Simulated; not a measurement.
System: Hf3N4.

Hf3N4, 56 atoms, a = 9.00 Å, b = 9.00 Å, c = 9.00 Å, α = 90.00°, β = 90.00°, γ = 90.00°.

Space group Fd-3m; a cell that goes back to a database of computed crystals (as listed there, or changed since), not necessarily the ambient phase.

All numbers below come from an electronic-structure code, DFT PBEsol, scalar-relativistic, plane waves, PAW.

What will maps of the valence pseudo-density and electron localisation function show?

Hf–Hf (3.18 Å): ρ at the midpoint is about 0.2 e/Å³; the ELF is about 0.15 at the midpoint; no shared electron pair shows on this line.
Hf–N (2.18 Å): the density is about 0.65 e/Å³ at the midpoint; the ELF peaks at about 0.80 in the valence shell of N, 0.7 Å from its nucleus, and drops to about 0.20 between the two atoms: no localised pair shows between them.

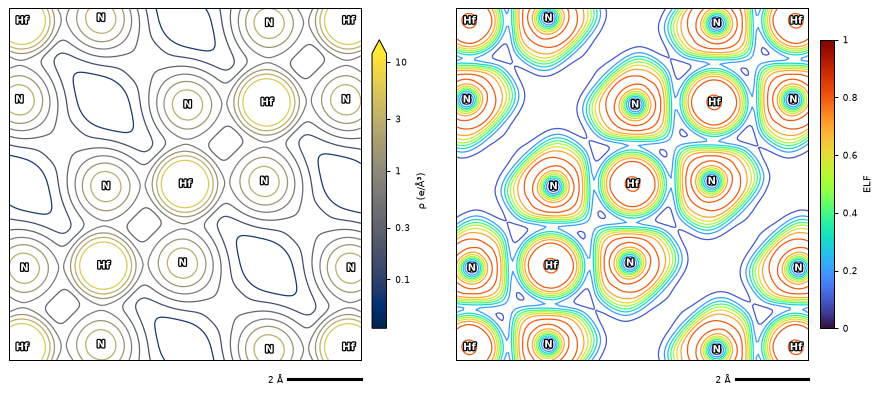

Computed valence pseudo-density and electron localisation function on the (100) plane of the conventional cell, in this order. 

In a PAW calculation such maps are meaningful between the atoms, not at the nuclei.

Cost: the PBEsol single point behind this (14 atoms in its input) needed 20 s (wall time) on 4 threads of virtual AMD Turin (Zen 5), with a peak memory of 1.4 GiB. The host was shared, so the time is rough. The program was a development build.
